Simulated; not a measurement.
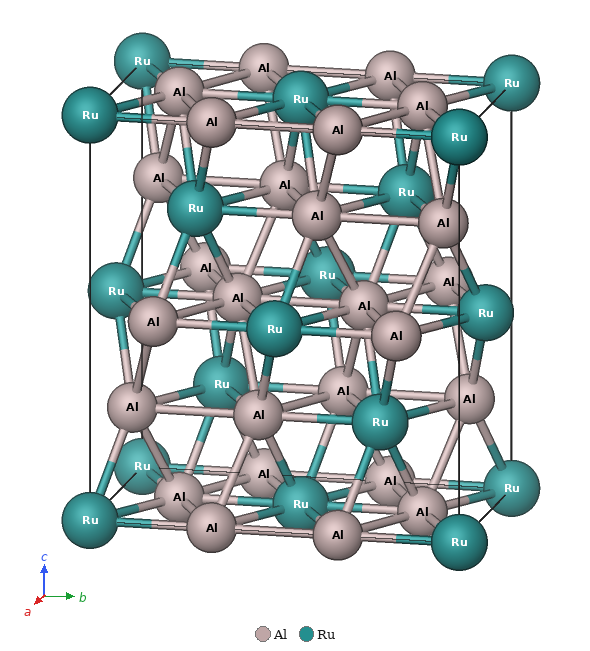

View slightly off an axis, drawn as a ball-and-stick model. The lines enclose the conventional unit cell; boundary atoms appear with their images. Cell: a = 4.698 Å, b = 7.962 Å, c = 8.770 Å, α = 90.00°, β = 90.00°, γ = 90.00°.

- This is Al2Ru.
- The atoms follow space group Fddd (No. 70); the Bravais lattice is face-centred orthorhombic.
- It has 24 atoms to the cell (16 Al, 8 Ru).
- The coordination shell of Al holds five Al and five Ru (about 2.6 to 2.7 Å to Al, 2.6 to 2.7 Å to Ru). Ru bonds to ten Al at about 2.6 to 2.7 Å. Not all metal-metal contacts are counted.
- The bonds build a three-dimensional framework.

The structure comes from a structure listed in the Materials Project. Cell shown after relaxation with the program, DFT, r2SCAN+rVV10, plane waves, PAW.

Cost: the r2SCAN+rVV10 relaxation behind this (6 atoms in its input) took 42 s of wall time on 2 threads of AMD EPYC 7R13 (Zen 3), with a peak memory of 1.1 GiB. The host was shared, so the time is rough. The program was a development build.
